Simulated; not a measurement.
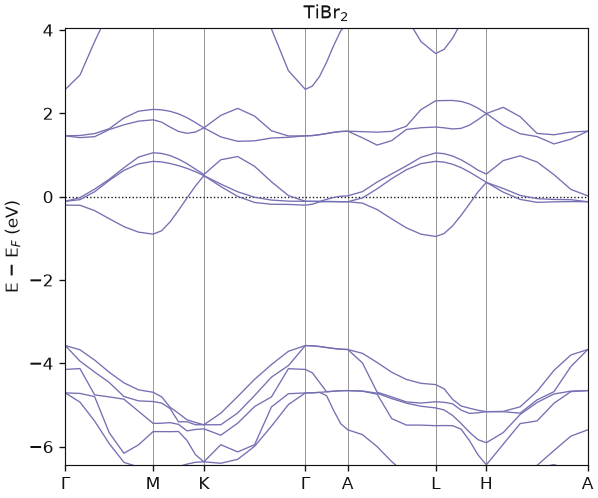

Band structure. Energies are counted from the Fermi level. The path runs straight from each named point to the next. The path has few k points, so lines between them are rough.

> What lattice type does the k path imply?

A hexagonal (primitive) lattice: the path Γ–M–K–Γ–A–L–H–A runs through the special points of its Brillouin zone.

System: CdI2-type TiBr₂, space group P-3m1, 3 atoms in the cell.

```xyz
3
Lattice="3.6290 0.0000 0.0000 -1.8145 3.1428 0.0000 0.0000 0.0000 6.4920" Properties=species:S:1:pos:R:3 pbc="T T T"
Br    1.8145    1.0476    4.8690
Br    0.0000    2.0952    1.6230
Ti    0.0000    0.0000    0.0000
```

Level of theory: r2SCAN, all-electron LAPW, no spin polarisation, no spin-orbit coupling, 8×8×4 k mesh, Fermi-Dirac smearing of 0.05 eV.

> Metal, semiconductor or insulator?

A metal: bands cross the Fermi level along this path.

> Which levels at Γ lie nearest to the Fermi level?

At Γ the nearest levels lie 0.11 eV below and 1.46 eV above the Fermi level.

The cell's inner coordinates are idealised or old. Semilocal functionals often make such compounds metallic where correlation or magnetic order opens a gap, which also shifts bond lengths. Bands are joined in order of energy, so crossings between the computed points show as kinks or gaps.

The r2SCAN band structure behind this (3 atoms in its input) needed 28 s of wall time on 2 threads of Intel Xeon at 2.5 GHz (Skylake/Cascade Lake), with a peak memory of 0.48 GiB. Launch command: `dft run input.yaml --threads 2 --pin off --max-ram 8192MiB --backend cpu --events-out ev --progress --plain --runs-dir out`. The host was shared with other jobs. The program was a development build.
